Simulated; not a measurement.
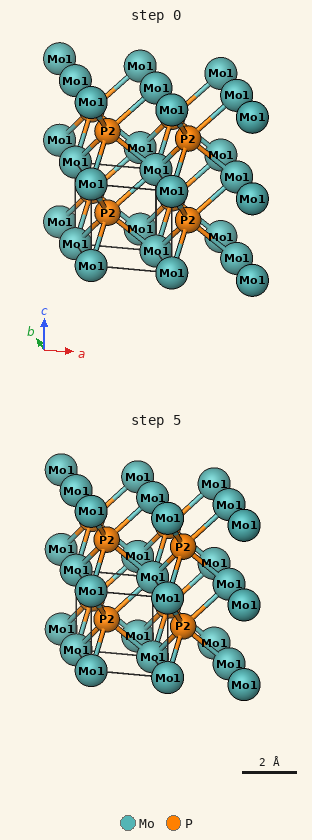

The structure of crystalline MoP (set up in P-6m2) before (top) and after (bottom) a relaxation, at one scale.

Style: ball-and-stick. Shown: the cell of the calculation, repeated 2 × 2 × 2 with one cell outlined, slightly off an axis.

Case: relaxed at 40 GPa.

Method: DFT PBEsol, scalar-relativistic, plane waves, PAW. Settings: plane-wave cutoff 420 eV; k-point mesh 18 × 18 × 14; occupations fermi dirac; smearing width 0.15 eV; target pressure 40 GPa; no spin polarisation; cell and atoms relaxed; force threshold 0.001 eV/Å; at most 60 steps.

Question: Summarise the run.

Answer: No atom moves by more than 0.005 Å relative to the cell. The volume changes by −12.2 %, with a = b 3.209 → 3.043 Å (−5.2 %), c 3.172 → 3.097 Å (−2.4 %). Some distances before and after: Mo1–Mo1 3.209 → 3.043 Å, Mo1–P2 2.439 → 2.342 Å. The space group stays P-6m2 (No. 187). The energy rises by 0.385 eV per cell of the calculation in 4 accepted moves (5 points after the start). With the target pressure of 40 GPa, the enthalpy E + pV changes by −0.479 eV per cell of the calculation. All forces vanish by symmetry, so only the cell relaxes. Pressure: 0.00 GPa at the start and 39.99 GPa at the end. At 1 point the geometry stayed and the basis and grid were re-selected for the new cell (energy shift of 0.7 meV per cell of the calculation at most each time). Cost: 82 s on 1 thread of Arm Neoverse V1, on a shared host, peak memory 0.43 GiB.
